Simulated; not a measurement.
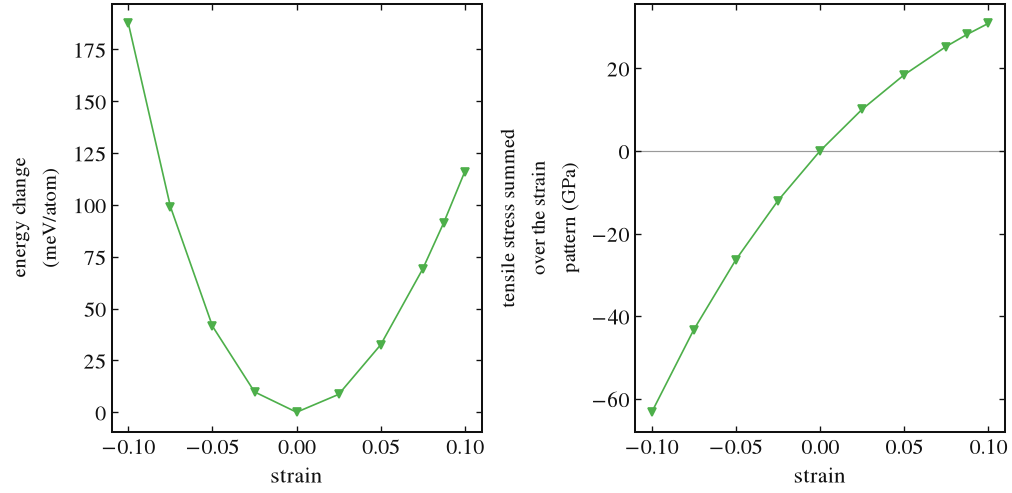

Calculation: homogeneous strain of a crystal along one Voigt pattern with engineering shear, fractional coordinates fixed, by plane-wave density functional theory with PAW datasets, free energies less that of the undisturbed cell; scalar-relativistic. Level: PBEsol, no spin polarisation.

- wave cutoff: 420 eV
- k mesh: 6×8×4
- occupations: Gaussian
- smearing width: 0.05 eV
- k shift: (0, 0, 0) (mesh steps)
- start: relaxed
- strain pattern: (0, 1, 0, 0, 0, 0) (xx yy zz yz xz xy with engineering shear)

The given structure:
```
CELL_PARAMETERS angstrom
5.04341 0.00000 0.00011
0.00000 3.13007 0.00000
-0.00324 0.00000 5.41799
ATOMIC_POSITIONS crystal
Al 0.50023 0.50000 0.16733
Al 0.00092 0.50000 0.83481
Al 0.00109 0.00000 0.33169
Ga 0.49942 0.00000 0.66620
N 0.11117 0.00000 0.66633
N 0.12245 0.50000 0.16716
N 0.62512 0.50000 0.84019
N 0.62319 0.00000 0.32629
```

Caption: Energy change and tensile stress summed over the strain pattern against strain for Al₃GaN₄, space group Pm (No. 6).

The energy rises on both sides of the starting structure, which is therefore the lowest of these points. The energy change is 188 meV/atom at strain −0.1000 and 116 meV/atom at 0.1000; the lowest computed point is at strain 0.0000 (0 meV/atom). The tensile stress summed over the strain pattern rises from −63.2 GPa at strain −0.1000 to 30.8 GPa at 0.1000, and changes sign near 0.000. The slope of stress against strain at the start, which at zero pressure is the clamped-ion constant C22, is 440 GPa.

Timing: 10 of the runs behind this (PBEsol single point; inputs of 8 atoms) took 3.2 to 9.4 s of wall time each (median 7.2 s), on 2 threads of AMD EPYC 7R43 (Zen 3) or AMD EPYC 9R45 (Zen 5). Launch command: `dft run input.yaml --threads 2 --pin off --max-ram 5120MiB --backend cpu --events-out ev --progress --plain --runs-dir out`. The hosts were shared, so the times are rough. The program was a development build.
